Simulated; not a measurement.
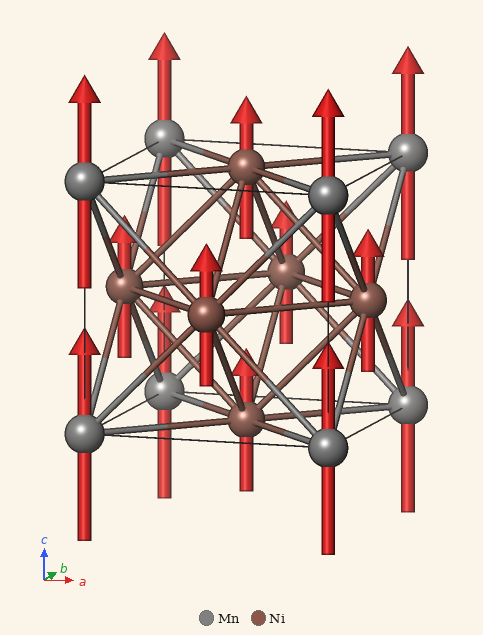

Ball-and-stick representation of a periodic structure, projected slightly off an axis. The simulation cell is drawn as a box. Arrows are the site magnetic moments above 0.25 μB; longer means larger, and red and blue are up and down (without spin-orbit coupling the axis itself is arbitrary).

This is the state reached for MnNi3. Method used: unnamed code, DFT PBEsol, scalar-relativistic, plane waves, PAW. It ran with a cutoff energy of 420 eV, a 12×12×12 mesh of k-points, Gaussian smearing of 0.1 eV, collinear spins.

> Characterise the magnetic order.

Ferromagnetic (within this cell). Site moments: 1 Mn +3.0 μB and 3 Ni +0.5 μB. The net spin moment of the whole cell is 4.6 μB.

Starting structure: a structure as deposited in the Crystallography Open Database. What is shown is the relaxed result from the program, DFT PBEsol, scalar-relativistic, plane waves, PAW.

Time and hardware: a run of the PBEsol cell relaxation behind this (4 atoms in its input) took 98 s on one thread of Arm Neoverse V1, with a peak memory of 0.53 GiB. The host was shared, so the time is rough. The program was a development build.
